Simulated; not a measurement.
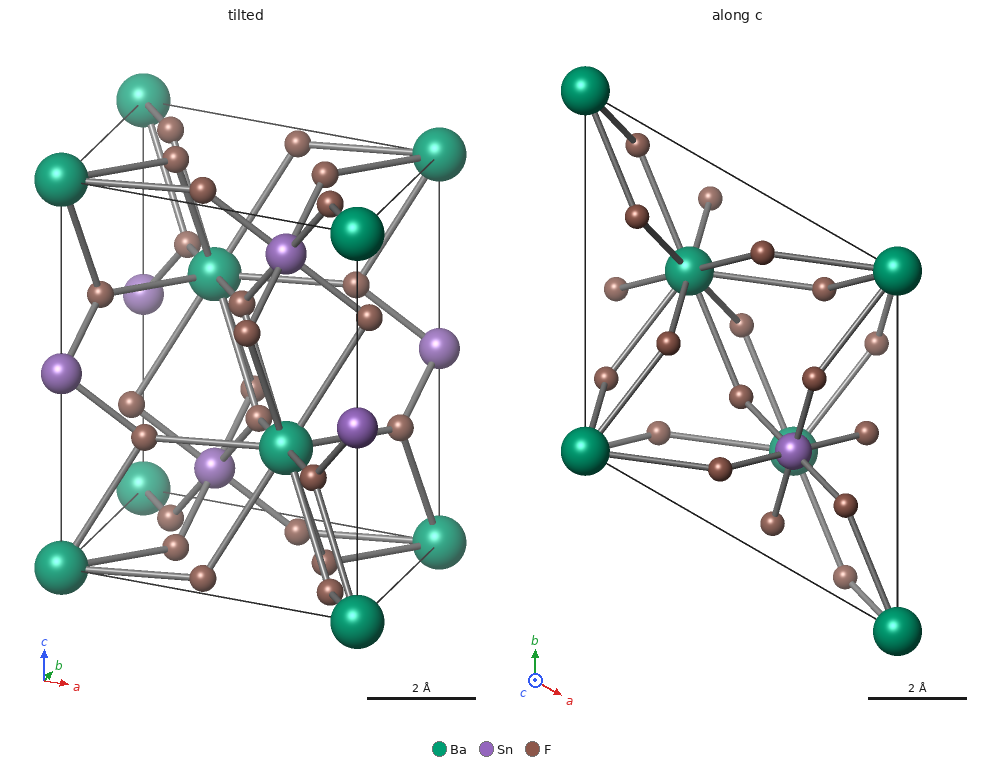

View slightly off an axis and along the c axis, drawn as a ball-and-stick model. The frame is the conventional unit cell; atoms at its boundary are shown with their periodic copies.

BaSnF6, space group R-3 (No. 148), a = 7.407 Å, b = 7.407 Å, c = 7.383 Å, α = 90.00°, β = 90.00°, γ = 120.00°. Provenance: a structure listed in the Materials Project. Earlier steps of the study, as a rule a relaxation of our own, may have changed the cell and positions, so they can lie some per cent off the listed ones. It went into a calculation with the program.

This one geometry was computed with an electronic-structure code (DFT, plane waves, PAW) at five levels of theory: HSE06, PBE with spin-orbit coupling, PBE0, r2SCAN and PBE. It was relaxed beforehand with r2SCAN.

> Which level gives the highest pressure at this volume, and what does that say about its equilibrium volume?

Highest: PBE with spin-orbit coupling (4.6 GPa) and PBE (4.6 GPa), which points to the largest equilibrium volume. Lowest, with the smallest volume: r2SCAN (0.0 GPa). Levels within 0.5 GPa of each other can't be told apart.

> How does the band gap change with the level of theory?

PBE: a gap of 5.54 eV, direct; PBE with spin-orbit coupling: a gap of 5.55 eV, direct; r2SCAN: a gap of 6.38 eV, direct; HSE06: a gap of 7.84 eV, indirect, though the smallest direct gap is only 8 meV larger; PBE0: a gap of 8.61 eV, indirect, though the smallest direct gap is only 10 meV larger.

> Collect the results in a table.

| level | cutoff (eV) | k-mesh of the run's cell | gap (eV) | pressure (GPa) |
| --- | --- | --- | --- | --- |
| HSE06 | 420 | 4×4×4 | 7.84 | 0.6 |
| PBE with spin-orbit coupling | 420 | 6×6×6 | 5.55 | 4.6 |
| PBE0 | 420 | 4×4×4 | 8.61 | 0.5 |
| r2SCAN | 500 | 6×6×6 | 6.38 | 0.0 |
| PBE | 420 | 6×6×6 | 5.54 | 4.6 |

Gaps are taken on the k-mesh, the band path or extra points of each run.

Time and hardware: 5 timed runs behind this (inputs of 8 atoms) took 4.6 to 79 s of wall time each (median 31 s), on 4 threads of Arm Neoverse V2. Among them: PBE band structure, 4.6 s; r2SCAN single point, 7.1 s; HSE06 single point, 75 s; PBE0 single point, 79 s. Launch command: `dft run input.yaml --threads 4 --pin off --max-ram 5529MiB --backend cpu --events-out ev --progress --plain --runs-dir out`. This isn't a like-for-like benchmark. The hosts were shared, so the times are rough. The program was a development build.
